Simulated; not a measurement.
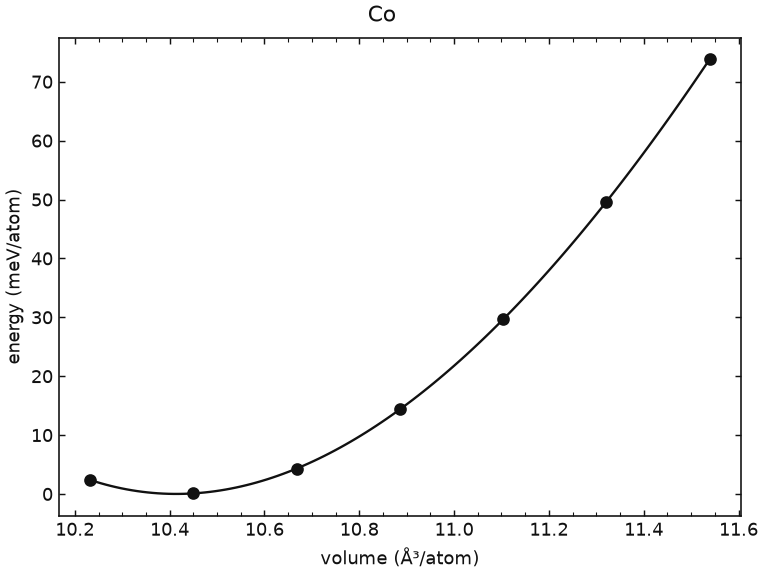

The picture above shows the energy against volume for Co, space group P-3m1 (No. 164).

The given structure:
```yaml
crystal:
  lattice:
    - [2.48736, 0.00000, 0.00000]
    - [-1.24368, 2.15412, 0.00000]
    - [0.00000, 0.00000, 4.06329]
  atoms:
    - { symbol: Co, position: [0.33333, 0.66667, 0.74014] }
    - { symbol: Co, position: [0.66667, 0.33333, 0.25986] }
```

Calculation: all-electron LAPW DFT, collinear spins; energies at scaled volumes of the given cell, shape and fractions fixed, counted from the fit's minimum, third-order Birch-Murnaghan fit. Level: PBEsol, collinear spin.

| setting | value |
| --- | --- |
| k mesh | 12×12×7 |
| occupations | Fermi–Dirac |
| smearing width | 0.05 eV |
| potentials | all electron LAPW, scalar relativistic |
| program settings | basis error eV/atom 0.001 |

From this curve and the settings, what does the calculation give for the pressure and cell moment at the same points?

The pressure falls from 4.23 GPa at volume 10.23 Å³/atom to −19.24 GPa at 11.54 Å³/atom, and changes sign near 10.42 Å³/atom. The cell moment rises from 3.11 μB at volume 10.23 Å³/atom to 3.35 μB at 11.54 Å³/atom.

```json
{"volume (Å³/atom)": "10.23", "pressure (GPa)": "4.23", "cell moment (μB)": "3.11"}
{"volume (Å³/atom)": "10.45", "pressure (GPa)": "-0.79", "cell moment (μB)": "3.17"}
{"volume (Å³/atom)": "10.67", "pressure (GPa)": "-5.33", "cell moment (μB)": "3.22"}
{"volume (Å³/atom)": "10.89", "pressure (GPa)": "-9.40", "cell moment (μB)": "3.26"}
{"volume (Å³/atom)": "11.10", "pressure (GPa)": "-13.03", "cell moment (μB)": "3.30"}
{"volume (Å³/atom)": "11.32", "pressure (GPa)": "-16.30", "cell moment (μB)": "3.33"}
{"volume (Å³/atom)": "11.54", "pressure (GPa)": "-19.24", "cell moment (μB)": "3.35"}
```

Limits of the calculation: the atomic fractions, and in a volume scan the shape, are frozen while scaling, which makes layered, chain and framework solids too stiff.

The PBEsol equation of state behind this (2 atoms in its input) needed 4.1 min on 2 threads of Intel Xeon Platinum 8375C (Ice Lake). The host was shared, and the program was a development build.
